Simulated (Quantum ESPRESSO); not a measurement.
**A series of single points on MgSe**

System: MgSe (P6₃mc, 4 atoms in the cell).
Method: Kohn-Sham DFT of a periodic cell, PBE, SSSP 1.3 efficiency PBE, no spin polarisation (Quantum ESPRESSO 7.5).

The 7 runs differ only in the geometry, by an even scaling of the cell at fixed fractional positions. The structure derives from a Materials Project entry.

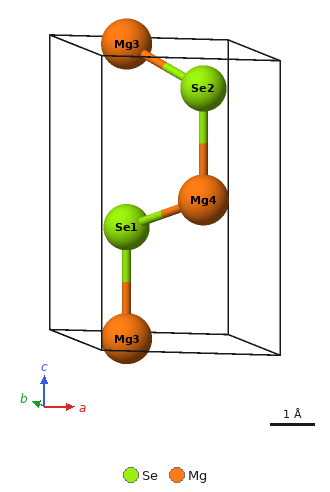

Figure 1. The structure of run 4 (ball-and-stick view of the cell of the calculation, seen slightly off an axis; atoms are numbered from 1 in the order of the input).

### The input of run 4
```
&CONTROL
  calculation = 'scf'
  prefix = 'pwscf'
  outdir = './tmp'
  pseudo_dir = './pseudo'
  tprnfor = .true.
  tstress = .true.
  disk_io = 'low'
/
&SYSTEM
  ibrav = 0
  nat = 4
  ntyp = 2
  ecutwfc = 55
  ecutrho = 440
  nbnd = 14
  occupations = 'smearing'
  smearing = 'fd'
  degauss = 0.00367493
/
&ELECTRONS
  conv_thr = 8d-10
  electron_maxstep = 120
  mixing_beta = 0.5
/
ATOMIC_SPECIES
Se    78.9710 Se_pbe_v1.uspp.F.UPF
Mg    24.3050 Mg.pbe-n-kjpaw_psl.0.3.0.UPF
CELL_PARAMETERS angstrom
   4.2214672133    0.0000000000    0.0000000000
  -2.1107336067    3.6558978480    0.0000000000
   0.0000000000    0.0000000000    6.8167178300
ATOMIC_POSITIONS crystal
Se     0.3333333333    0.6666666667    0.3766877600
Se     0.6666666667    0.3333333333    0.8766877600
Mg     0.3333333333    0.6666666667    0.9983122400
Mg     0.6666666667    0.3333333333    0.4983122400
K_POINTS automatic
7 7 4 0 0 0
```

### File pp_density.in of run 4
```
&INPUTPP
  prefix = 'pwscf'
  outdir = './tmp'
  filplot = 'density.dat'
  plot_num = 0
/
&PLOT
  nfile = 1
  filepp(1) = 'density.dat'
  iflag = 3
  output_format = 6
  fileout = 'density.cube'
/
```

### File pp_potential.in of run 4
```
&INPUTPP
  prefix = 'pwscf'
  outdir = './tmp'
  filplot = 'potential.dat'
  plot_num = 11
/
&PLOT
  nfile = 1
  filepp(1) = 'potential.dat'
  iflag = 3
  output_format = 6
  fileout = 'potential.cube'
/
```

Command:
```bash
OMP_NUM_THREADS=1 pw.x -in pw.in > pw.out
OMP_NUM_THREADS=1 pp.x -in pp_density.in > pp_density.out
OMP_NUM_THREADS=1 pp.x -in pp_potential.in > pp_potential.out
```

Lattice vectors (Å) and fractional positions of run 4:
```
   4.221467    0.000000    0.000000
  -2.110734    3.655898    0.000000
   0.000000    0.000000    6.816718
Se  0.333333  0.666667  0.376688
Se  0.666667  0.333333  0.876688
Mg  0.333333  0.666667  0.998312
Mg  0.666667  0.333333  0.498312
```

Run 6 has the same physical settings and fractional positions; its lattice vectors (Å) are:
```
   4.277019    0.000000    0.000000
  -2.138510    3.704007    0.000000
   0.000000    0.000000    6.906422
```

### Results, with one run withheld

| run | volume per atom (Å³) | free energy per atom, from the lowest run given (meV) | pressure (GPa) | gap on the mesh (eV) |
| --- | --- | --- | --- | --- |
| 1 | 24.723 | 28.40 | 4.52 | 2.94 |
| 2 | 25.249 | 15.67 | 3.24 | 2.84 |
| 3 | 25.775 | 6.94 | 2.08 | 2.75 |
| 4 | 26.301 | 1.84 | 1.03 | 2.66 |
| 5 | 26.827 | 0.00 | 0.09 | 2.58 |
| 6 | 27.353 | ? | ? | ? |
| 7 | 27.879 | 4.92 | −1.54 | 2.41 |

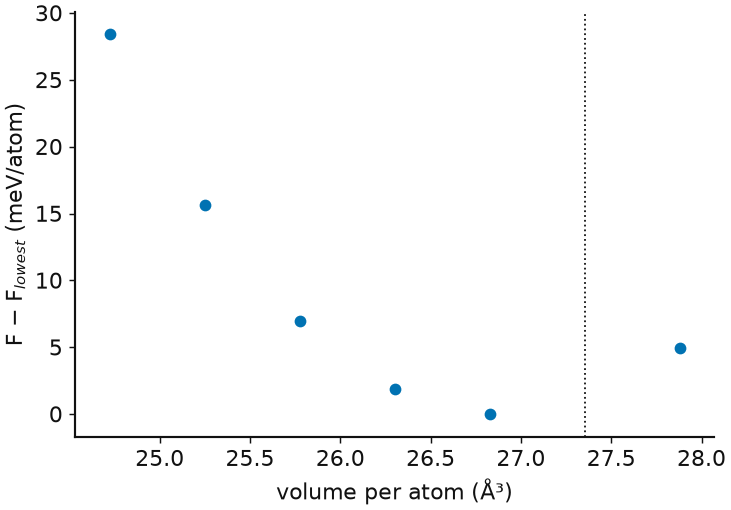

Figure 2. Free energy per atom of the runs given; the dotted line marks run 6.

Estimate the energy of run 6 from the others.

A cubic polynomial in V^(−2/3) (the Birch–Murnaghan form), fitted to the 6 runs given, misses them by under 0.01 meV per atom. With x = V^(−2/3) − 0.11368 Å⁻², it reads F = 3.4738 + 3111.3 x + 6.9456e+05 x² + 3.9975e+05 x³ (meV per atom). At run 6 it gives 1.12 meV per atom, and the run itself gives 1.12. The slope of the fit gives a pressure −dF/dV of −0.76 GPa there, and the run prints −0.77 GPa. The fit has its minimum at 26.882 Å³ per atom, where V d²F/dV² gives 45.5 GPa. Cell shape and fractional positions are held, so this is the stiffness under even scaling; the relaxed bulk modulus wasn't computed. The gap on the mesh goes, without turning, from 2.94 eV in run 1 to 2.41 eV in run 7; run 6 has 2.49 eV. These are gaps of this functional on this mesh, which can miss the band edges; they aren't the measured gap.

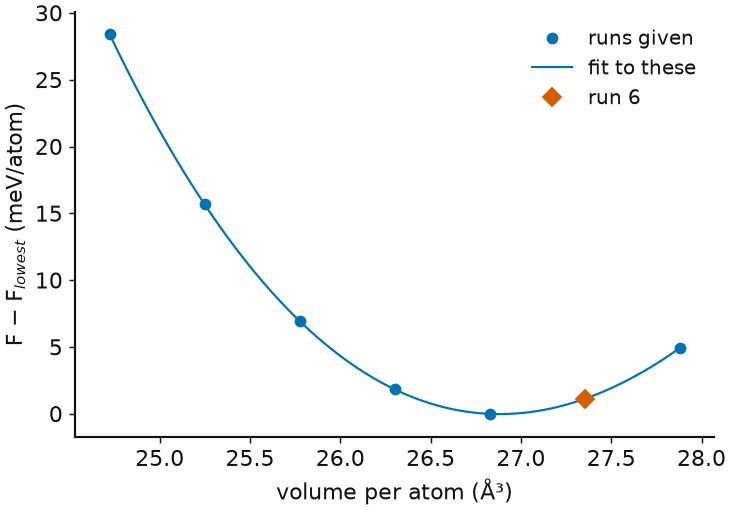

Figure 3. The fit and the withheld run.

### Some lines of the output (run 6)
```
[...]
     number of k points=    24  Fermi-Dirac smearing, width (Ry)=  0.0037
     total energy              =    -154.76737162 Ry
     total energy              =    -154.80815192 Ry
     total energy              =    -154.80919266 Ry
     total energy              =    -154.80940062 Ry
     total energy              =    -154.80964842 Ry
     total energy              =    -154.80964876 Ry
     total energy              =    -154.80964888 Ry
     total energy              =    -154.80964889 Ry
     the Fermi energy is     3.0983 ev
!    total energy              =    -154.80964889 Ry
     The total energy is F=E-TS. E is the sum of the following terms:
     Computing stress (Cartesian axis) and pressure
          total   stress  (Ry/bohr**3)                   (kbar)     P=       -7.70
```

Time and hardware: 7 timed runs behind this (PBE single point; inputs of 4 atoms) took 37 to 47 s of wall time each (median 41 s), on one thread of Arm Neoverse V1. The hosts were shared, so the times are rough.
